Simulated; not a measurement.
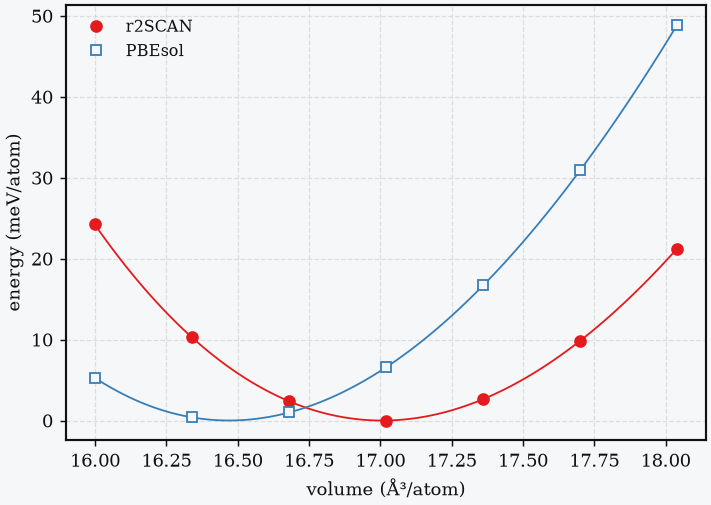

The figure shows the energy against volume, with one curve for each functional, for Ti (space group P6/mmm).

Computed with an electronic-structure code: plane-wave DFT, no spin polarisation; energies at scaled volumes of the given cell, shape and fractions fixed, counted from the fit's minimum, third-order Birch-Murnaghan fit. All runs: no spin polarisation.

- k mesh: 7×7×9
- occupations: Fermi–Dirac
- smearing width: 0.05 eV
- potentials: built-in PAW

Settings that differ: r2SCAN: density cutoff 2000 eV, wave cutoff 500 eV; PBEsol: density cutoff 1680 eV, wave cutoff 420 eV.

### Order the curves by fitted equilibrium volume, smallest first.

PBEsol 16.469, r2SCAN 17.006 Å³/atom.

Caveats: the atomic fractions, and in a volume scan the shape, are frozen while scaling, which makes layered, chain and framework solids too stiff.

The computed values:

r2SCAN:
```
volume (Å³/atom)  energy (meV/atom)
           16.00              24.23
           16.34              10.29
           16.68               2.40
           17.02               0.00
           17.36               2.64
           17.70               9.85
           18.04              21.25
```

PBEsol:
```
volume (Å³/atom)  energy (meV/atom)
           16.00               5.27
           16.34               0.39
           16.68               0.99
           17.02               6.58
           17.36              16.69
           17.70              30.94
           18.04              48.92
```

Wall time of the runs with 3 atoms in the input: PBEsol single point (7 runs), 1.4 to 3.2 s each; r2SCAN single point (7 runs), 2.7 to 4.3 s each; PBEsol equation of state, 15 s; r2SCAN equation of state, 25 s. They ran on 2 threads of AMD EPYC 7R13 (Zen 3). This isn't a like-for-like benchmark. The hosts were shared with other jobs. The program was a development build.
